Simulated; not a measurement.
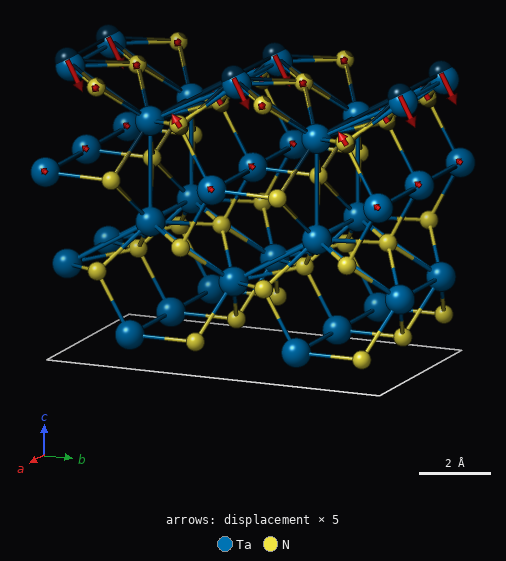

A constrained relaxation of a slab of composition TaN (cut from the P-62m phase). The starting structure is drawn faded, the final one solid; red arrows show the displacements, magnified 5 times.

Style: ball-and-stick. Shown: the 2 × 2 repeat of the cell, outlined in the plane, without the vacuum, slightly off an axis.

Case: clean slab, lower half held. The slab is the (1 0 0) face of TaN. 6 atoms are held fixed.

The calculation used DFT PBEsol, scalar-relativistic, plane waves, PAW. Set-up: plane-wave cutoff 420 eV; k-point mesh 10 × 6 × 1; occupations gaussian; smearing width 0.1 eV; no spin polarisation; dipole correction; atoms relaxed in a fixed cell; force threshold 0.03 eV/Å; at most 70 steps.

### What did the optimiser do to the structure, and how much energy did it gain?

Over 5 geometry steps the energy falls by 0.406 eV per cell of the calculation. The largest force component left free by the constraints goes from 2.4 to 0.0043 eV/Å. A Ta atom moves most: 0.21 Å at 28° to the normal (−c side). By element the largest moves are Ta 0.21 Å, N 0.10 Å. The cell doesn't change. Some distances before and after: Ta–Ta 3.322 → 3.142 Å, Ta–Ta 2.990 → 2.821 Å, N–Ta 2.153 → 2.050 Å, N–Ta 2.037 → 2.094 Å. Among the angles between lasting bonds that change: Ta–N–Ta 150.3° → 161.3°, Ta–N–Ta 104.9° → 97.1°, Ta–N–Ta 84.5° → 89.9°.

Timing: a run of the PBEsol relaxation behind this (12 atoms in its input) needed 2.5 min (wall time) on 2 threads of AMD EPYC 7R43 (Zen 3), with a peak memory of 0.9 GiB. Launch command: `dft run input.yaml --threads 2 --pin off --max-ram 5120MiB --backend cpu --events-out ev --progress --plain --runs-dir out`. The host was shared, and the program was a development build.
